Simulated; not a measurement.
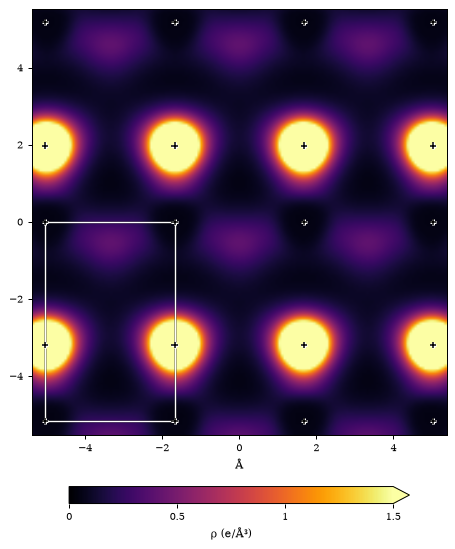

The valence electron density on a plane through atoms (crosses mark nuclei in the plane).

All numbers below come from DFT r2SCAN, scalar-relativistic, plane waves, PAW.

Candidates:
A. AlN, a = 3.36 Å, b = 3.36 Å, c = 5.18 Å, α = 90.00°, β = 90.00°, γ = 120.00°. Space group P6₃mc; changed on purpose from its base cell (strain +0.080 along x and y, +0.040 along z, atoms carried along); computed pressure about −28 GPa in this cell.
B. Ti3AlC2, a = 3.07 Å, b = 3.07 Å, c = 18.63 Å, α = 90.00°, β = 90.00°, γ = 120.00°. Space group P6₃/mmc; computed without spin polarisation.

### Which candidate gave the map?

Candidate A: AlN on the (100) plane of the conventional cell, which holds Al and N. Al–N (1.98 Å): ρ is about 0.61 e/Å³ halfway.

Time and hardware: of two timed runs behind this, the shorter needed 13 s of wall time and the longer 79 s, on 2 threads of Intel Xeon at 2.5 GHz (Skylake/Cascade Lake) or virtual AMD Turin (Zen 5). Shared hosts; development build.
